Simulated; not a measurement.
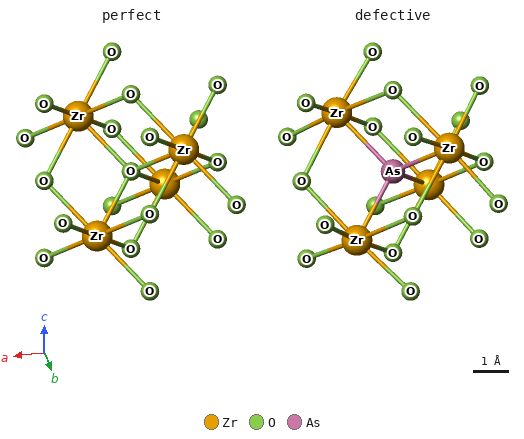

Left: perfect ZrO₂. Right: the same region with one point defect, after relaxing the atoms in a supercell of 24 sites. Style: ball-and-stick. Shown: the atoms within 3.8 Å of one point, from a free direction.

Theory: DFT, PBE, plane-wave PAW, default files, scalar-relativistic. Settings: plane-wave cutoff 420 eV; k-point mesh 3 × 3 × 3; occupations fermi dirac; smearing width 0.01 eV; no spin polarisation. A uniform background neutralises the charged cell. The axes drawn are those of the host's conventional cell.

Which defect is it?

An oxygen atom is replaced by arsenic.

The charge state of the cell is −1.

What does the relaxation do around it?

In the host the O atom has 4 Zr at 2.20 Å, 6 O at 2.54 Å; the As atom ends with 4 Zr at 2.34 Å, 6 O at 2.67 Å. Of the host's atoms, a zirconium atom moves furthest from its site, by 0.14 Å. Relaxing the atoms from the host's sites lowers the energy by 2.56 eV.

Limits of the set-up: the periodic images lie only 7.2 Å apart, so the values are limited by the cell's size; the cell is charged, on a uniform background, and energies carry no finite-size correction.

A run of the calculation behind this (24 atoms in its input) needed 66 s of wall time on one thread of Intel Xeon Platinum 8375C (Ice Lake). Command: `dft run input.yaml --threads 1 --pin off --max-ram 2560MiB --backend cpu --events-out ev --progress --plain --runs-dir out`. The machine was shared, so the time is rough. The program was a development build.
